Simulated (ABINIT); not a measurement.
## Geometry relaxation, with input and output: TiAl (part 1 of 3)

The run: geometry relaxation of TiAl (P-6m2, 2 atoms in the cell). Method and program: Kohn-Sham DFT of a periodic cell, LDA, JTH PAW LDA v2.0, no spin polarisation (ABINIT 10.8.3).

The structure derives from a Materials Project entry.

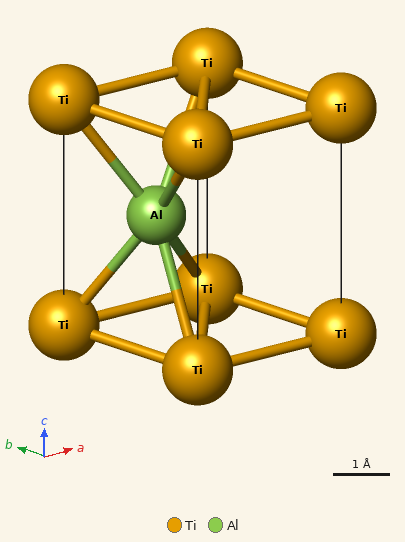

The starting structure (ball-and-stick view of the cell of the calculation, seen at an oblique angle). An atom can appear more than once, as a periodic image. Near neighbours in the periodic cell (some may lie outside the picture): Ti has 6 Al at 2.87 Å and 6 Ti at 2.87 Å; Al has 6 Al at 2.87 Å and 6 Ti at 2.87 Å.

### Input file
```
# Pseudopotentials
pp_dirpath "./"
pseudos "Ti.LDA_PW-JTH.xml, Al.LDA_PW-JTH.xml"

# Structure
acell 3*1.0
rprim
     5.4183403473     0.0000000000     0.0000000000
    -2.7091701735     4.6924203870     0.0000000000
     0.0000000000     0.0000000000     8.8402956583
ntypat 2
znucl 22 13
natom 2
typat 1 2
xred
     0.0000000000     0.0000000000     0.0000000000
     0.3333333333     0.6666666667     0.5000000000
chkprim 0
chksymtnons 0
tolsym 1.0e-6

# Plane-wave basis
ecut 15.0
pawecutdg 30.0

# k points
kptopt 1
ngkpt 11 11 6
nshiftk 1
shiftk 0.0 0.0 0.0

# Exchange and correlation
ixc 7

# Bands and occupations
nband 12
occopt 3
tsmear 0.00183747

# SCF cycle
nstep 100
tolvrs 1.0e-9

# Output
iomode 3
prtwf 0
prtden 0
prteig 0
prtebands 0
enunit 2

# Relaxation
ionmov 2
ntime 60
tolmxf 5.0e-5
optcell 2
dilatmx 1.08
ecutsm 0.5
```

Machine: 1 thread of Arm Neoverse V2, 24 GiB of memory available, shared host.

Run as:
```bash
abinit run.abi > log 2>&1
```

### Log
```
.Version 10.8.3 of ABINIT
 Symmetries : space group P-6 m 2 (#187); Bravais hP (primitive hexag.)
================================================================================
 Values of the parameters that define the memory need of the present run
     intxc =       0    ionmov =       2      iscf =      17    lmnmax =      18
     lnmax =       6     mgfft =      36  mpssoang =       3    mqgrid =    3001
     natom =       2  nloc_mem =       2    nspden =       1   nspinor =       1
    nsppol =       1      nsym =      12    n1xccc =       1    ntypat =       2
    occopt =       3   xclevel =       1
       mpw =         799          nfft =       20736          nkpt =          64
 PAW method is used; the additional fine FFT grid is defined by:
   mgfftf=        48    nfftf =     43200
================================================================================
================================================================================

--------------------------------------------------------------------------------
------------- Echo of variables that govern the present computation ------------
--------------------------------------------------------------------------------
 -outvars: echo values of preprocessed input variables --------
            acell      1.0000000000E+00  1.0000000000E+00  1.0000000000E+00 Bohr
              amu      4.78800000E+01  2.69815390E+01
          chkprim           0
      chksymtnons           0
          dilatmx      1.08000000E+00
             ecut      1.50000000E+01 Hartree
           ecutsm      5.00000000E-01 Hartree
           enunit           2
           ionmov           2
                       outvar_i_n : Printing only first  50 k-points.
              ixc           7
                       outvar_i_n : Printing only first  50 k-points.
         kptrlatt       11    0    0      0   11    0      0    0    6
          kptrlen      5.30417739E+01
            natom           2
            nband          12
            ngfft          24      24      36
          ngfftdg          30      30      48
             nkpt          64
            nstep         100
             nsym          12
            ntime          60
           ntypat           2
                       prtocc : prtvol=0, do not print more k-points.
           occopt           3
          optcell           2
        pawecutdg      3.00000000E+01 Hartree
           prtden           0
        prtebands           0
           prteig           0
            prtwf           0
            rprim      5.4183403473E+00  0.0000000000E+00  0.0000000000E+00
                      -2.7091701735E+00  4.6924203870E+00  0.0000000000E+00
                       0.0000000000E+00  0.0000000000E+00  8.8402956583E+00
          spgroup         187
           tolsym      1.00000000E-06
           tolvrs      1.00000000E-09
           tsmear      1.83747000E-03 Hartree
            typat      1  2
           useylm           1
                       outvars : Printing only first  50 k-points.
           xangst      0.0000000000E+00  0.0000000000E+00  0.0000000000E+00
                       5.2917711545E-11  1.6554146207E+00  2.3390414984E+00
            xcart      0.0000000000E+00  0.0000000000E+00  0.0000000000E+00
                       9.9999982029E-11  3.1282802580E+00  4.4201478292E+00
             xred      0.0000000000E+00  0.0000000000E+00  0.0000000000E+00
                       3.3333333333E-01  6.6666666667E-01  5.0000000000E-01
            znucl       22.00000   13.00000

================================================================================

 chkinp: Checking input parameters for consistency.

================================================================================
== DATASET  1 ==================================================================

--- !DatasetInfo
iteration_state: {dtset: 1, }
dimensions: {natom: 2, nkpt: 64, mband: 12, nsppol: 1, nspinor: 1, nspden: 1, mpw: 799, }
cutoff_energies: {ecut:  15.0, pawecutdg:  30.0, }
electrons: {nelect:   1.50000000E+01, charge:   0.00000000E+00, occopt:   3.00000000E+00, tsmear:   1.83747000E-03, }
meta: {optdriver: 0, ionmov: 2, optcell: 2, iscf: 17, paral_kgb: 0, }
...

 Exchange-correlation functional for the present dataset will be:
  LDA: Perdew-Wang 92 LSD fit to Ceperley-Alder data - ixc=7
  J.P.Perdew and Y.Wang, PRB 45, 13244 (1992)

 Real(R)+Recip(G) space primitive vectors, cartesian coordinates (Bohr,Bohr^-1):
 R(1)=  5.4183403  0.0000000  0.0000000  G(1)=  0.1845584  0.1065548  0.0000000
 R(2)= -2.7091702  4.6924204  0.0000000  G(2)=  0.0000000  0.2131096  0.0000000
 R(3)=  0.0000000  0.0000000  8.8402957  G(3)=  0.0000000  0.0000000  0.1131184
 Unit cell volume ucvol=  2.2476567E+02 bohr^3
 Angles (23,13,12)=  9.00000000E+01  9.00000000E+01  1.20000000E+02 degrees

 Coarse grid specifications (used for wave-functions):

 getcut: wavevector=  0.0000  0.0000  0.0000  ngfft=  24  24  36
         ecut(hartree)=     17.496   => boxcut(ratio)=   2.16272

 Fine grid specifications (used for densities):

 getcut: wavevector=  0.0000  0.0000  0.0000  ngfft=  30  30  48
         ecut(hartree)=     34.992   => boxcut(ratio)=   2.03904

--- Pseudopotential description ------------------------------------------------
- pspini: atom type   1  psp file is ./Ti.LDA_PW-JTH.xml
 Pseudopotential format is: paw10
 basis_size (lnmax)=  6 (lmn_size= 18), orbitals=   0   0   1   1   2   2
 Spheres core radius: rc_sph= 2.30802695
 Shapefunction is BESSEL type: shapef(r,l)=aa(1,l)*jl(q(1,l)*r)+aa(2,l)*jl(q(2,l)*r)
 Radius for shape functions =  2.01037111
 Compensation charge density is not taken into account in XC energy/potential

- pspini: atom type   2  psp file is ./Al.LDA_PW-JTH.xml
 Pseudopotential format is: paw10
 basis_size (lnmax)=  4 (lmn_size=  8), orbitals=   0   0   1   1
 Spheres core radius: rc_sph= 1.90363307
 Shapefunction is SIN type: shapef(r)=[sin(pi*r/rshp)/(pi*r/rshp)]**2
 Radius for shape functions =  1.60786206
 Compensation charge density is not taken into account in XC energy/potential

   3.04123206E+02                                ecore*ucvol(ha*bohr**3)
--------------------------------------------------------------------------------

================================================================================

=== [ionmov= 2] Broyden-Fletcher-Goldfarb-Shanno method (forces)
================================================================================

--- Iteration: ( 1/60) Internal Cycle: (1/1)
--------------------------------------------------------------------------------

---SELF-CONSISTENT-FIELD CONVERGENCE--------------------------------------------

--- !BeginCycle
iteration_state: {dtset: 1, itime: 1, icycle: 1, }
solver: {iscf: 17, nstep: 100, nline: 4, wfoptalg: 10, }
tolerances: {tolvrs: 1.00E-09, }
...

     iter   Etot(hartree)      deltaE(h)  residm     nres2
 ETOT  1  -59.937311494097    -5.994E+01 3.884E+00 7.412E+00
 ETOT  2  -60.884917437253    -9.476E-01 8.910E-02 1.196E+00
 ETOT  3  -60.877305818161     7.612E-03 7.455E-02 6.007E-01
 ETOT  4  -60.875640611325     1.665E-03 1.605E-02 4.570E-02
 ETOT  5  -60.875512033685     1.286E-04 5.916E-03 8.147E-03
 ETOT  6  -60.875485648066     2.639E-05 8.368E-04 1.345E-04
 ETOT  7  -60.875485721099    -7.303E-08 2.213E-04 5.153E-05
 ETOT  8  -60.875485484041     2.371E-07 9.005E-05 1.199E-06
 ETOT  9  -60.875485483452     5.889E-10 4.699E-05 1.533E-07
 ETOT 10  -60.875485483017     4.359E-10 5.733E-05 4.238E-09
 ETOT 11  -60.875485483013     4.036E-12 3.082E-05 5.599E-10

 At SCF step   11       nres2   =  5.60E-10 < tolvrs=  1.00E-09 =>converged.

 Cartesian components of stress tensor (hartree/bohr^3)
  sigma(1 1)=  1.87806634E-04  sigma(3 2)=  0.00000000E+00
  sigma(2 2)=  1.87806635E-04  sigma(3 1)=  0.00000000E+00
  sigma(3 3)=  2.28406622E-04  sigma(2 1)= -1.98439034E-13

--- !ResultsGS
iteration_state: {dtset: 1, itime: 1, icycle: 1, }
comment   : Summary of ground state results
lattice_vectors:
- [  5.4183403,   0.0000000,   0.0000000, ]
- [ -2.7091702,   4.6924204,   0.0000000, ]
- [  0.0000000,   0.0000000,   8.8402957, ]
lattice_lengths: [   5.41834,    5.41834,    8.84030, ]
lattice_angles: [ 90.000,  90.000, 120.000, ] # degrees, (23, 13, 12)
lattice_volume:   2.2476567E+02
convergence: {deltae:  4.036E-12, res2:  5.599E-10, residm:  3.082E-05, diffor: null, }
etotal    :  -6.08754855E+01
entropy   :   0.00000000E+00
fermie    :   2.88671584E-01
cartesian_stress_tensor: # hartree/bohr^3
- [  1.87806634E-04,  -1.98439034E-13,   0.00000000E+00, ]
- [ -1.98439034E-13,   1.87806635E-04,   0.00000000E+00, ]
- [  0.00000000E+00,   0.00000000E+00,   2.28406622E-04, ]
pressure_GPa:  -5.9236E+00
xred      :
- [  0.0000E+00,   0.0000E+00,   0.0000E+00, Ti]
- [  3.3333E-01,   6.6667E-01,   5.0000E-01, Al]
cartesian_forces: # hartree/bohr
- [ -1.86356318E-29,  -7.53150094E-29,  -0.00000000E+00, ]
- [  1.86356318E-29,   7.53150094E-29,  -0.00000000E+00, ]
force_length_stats: {min:   7.75863223E-29, max:   7.75863223E-29, mean:   7.75863223E-29, }
...

 Integrated electronic density in atomic spheres:
 ------------------------------------------------
 Atom  Sphere_radius  Integrated_density
    1        2.30803         10.19155941
    2        1.90363          0.77850987

---OUTPUT-----------------------------------------------------------------------

 Cartesian coordinates (xcart) [bohr]
  0.00000000000000E+00  0.00000000000000E+00  0.00000000000000E+00
  9.99999820294686E-11  3.12828025800000E+00  4.42014782915000E+00
 Reduced coordinates (xred)
  0.00000000000000E+00  0.00000000000000E+00  0.00000000000000E+00
  3.33333333333333E-01  6.66666666666667E-01  5.00000000000000E-01
 Cartesian forces (fcart) [Ha/bohr]; max,rms= 7.53150E-29 4.47945E-29 (free atoms)
 -1.86356318348672E-29 -7.53150093958574E-29 -0.00000000000000E+00
  1.86356318348672E-29  7.53150093958574E-29 -0.00000000000000E+00
 Gradient of E wrt nuclear positions in reduced coordinates (gred)
  1.00974195868290E-28  3.02922587604869E-28  0.00000000000000E+00
 -1.00974195868290E-28 -3.02922587604869E-28 -0.00000000000000E+00
 Scale of Primitive Cell (acell) [bohr]
  1.00000000000000E+00  1.00000000000000E+00  1.00000000000000E+00
 Real space primitive translations (rprimd) [bohr]
  5.41834034730000E+00  0.00000000000000E+00  0.00000000000000E+00
 -2.70917017350000E+00  4.69242038700000E+00  0.00000000000000E+00
  0.00000000000000E+00  0.00000000000000E+00  8.84029565830000E+00
 Unitary Cell Volume (ucvol) [Bohr^3]=  2.24765672621799E+02
 Angles (23,13,12)= [degrees]
  9.00000000000000E+01  9.00000000000000E+01  1.19999999999219E+02
 Lengths [Bohr]
  5.41834034730000E+00  5.41834034712801E+00  8.84029565830000E+00
 Stress tensor in cartesian coordinates (strten) [Ha/bohr^3]
  1.87806634250152E-04 -1.98439033563150E-13  0.00000000000000E+00
 -1.98439033563150E-13  1.87806634546483E-04  0.00000000000000E+00
  0.00000000000000E+00  0.00000000000000E+00  2.28406621567812E-04
 Total energy (etotal) [Ha]= -6.08754854830125E+01

--- Iteration: ( 2/60) Internal Cycle: (1/1)
--------------------------------------------------------------------------------

---SELF-CONSISTENT-FIELD CONVERGENCE--------------------------------------------

--- !BeginCycle
iteration_state: {dtset: 1, itime: 2, icycle: 1, }
solver: {iscf: 17, nstep: 100, nline: 4, wfoptalg: 10, }
tolerances: {tolvrs: 1.00E-09, }
...

     iter   Etot(hartree)      deltaE(h)  residm     nres2
 ETOT  1  -60.893531310683    -6.089E+01 5.474E+01 3.867E+00
 ETOT  2  -60.897656599973    -4.125E-03 2.141E+00 4.962E+00
 ETOT  3  -60.876252941439     2.140E-02 9.734E-01 1.576E-01
 ETOT  4  -60.876184348965     6.859E-05 1.322E-01 1.840E-03
 ETOT  5  -60.876186846854    -2.498E-06 9.161E-03 1.166E-04
 ETOT  6  -60.876186077622     7.692E-07 4.008E-04 1.878E-05
 ETOT  7  -60.876185951974     1.256E-07 3.305E-05 1.043E-06
 ETOT  8  -60.876185947946     4.028E-09 6.819E-06 1.282E-07
 ETOT  9  -60.876185947681     2.652E-10 3.492E-06 1.501E-09
 ETOT 10  -60.876185947697    -1.674E-11 2.291E-06 7.519E-10

 At SCF step   10       nres2   =  7.52E-10 < tolvrs=  1.00E-09 =>converged.

 Cartesian components of stress tensor (hartree/bohr^3)
  sigma(1 1)=  1.32790786E-04  sigma(3 2)=  0.00000000E+00
  sigma(2 2)=  1.32790786E-04  sigma(3 1)=  0.00000000E+00
  sigma(3 3)=  1.56481710E-04  sigma(2 1)= -2.03802657E-13

--- !ResultsGS
iteration_state: {dtset: 1, itime: 2, icycle: 1, }
comment   : Summary of ground state results
lattice_vectors:
- [  5.3878123,   0.0000000,   0.0000000, ]
- [ -2.6939062,   4.6659824,   0.0000000, ]
- [  0.0000000,   0.0000000,   8.7797202, ]
lattice_lengths: [   5.38781,    5.38781,    8.77972, ]
lattice_angles: [ 90.000,  90.000, 120.000, ] # degrees, (23, 13, 12)
lattice_volume:   2.2071723E+02
convergence: {deltae: -1.674E-11, res2:  7.519E-10, residm:  2.291E-06, diffor: null, }
etotal    :  -6.08761859E+01
entropy   :   0.00000000E+00
fermie    :   2.95749435E-01
cartesian_stress_tensor: # hartree/bohr^3
- [  1.32790786E-04,  -2.03802657E-13,   0.00000000E+00, ]
- [ -2.03802657E-13,   1.32790786E-04,   0.00000000E+00, ]
- [  0.00000000E+00,   0.00000000E+00,   1.56481710E-04, ]
pressure_GPa:  -4.1392E+00
xred      :
- [ -1.1465E-29,  -1.6050E-29,   0.0000E+00, Ti]
- [  3.3333E-01,   6.6667E-01,   5.0000E-01, Al]
cartesian_forces: # hartree/bohr
- [  6.24707454E-30,  -3.60675017E-30,  -0.00000000E+00, ]
- [ -6.24707454E-30,   3.60675017E-30,  -0.00000000E+00, ]
force_length_stats: {min:   7.21350033E-30, max:   7.21350033E-30, mean:   7.21350033E-30, }
...

 Integrated electronic density in atomic spheres:
 ------------------------------------------------
 Atom  Sphere_radius  Integrated_density
    1        2.30803         10.21743522
    2        1.90363          0.79389772

---OUTPUT-----------------------------------------------------------------------
```
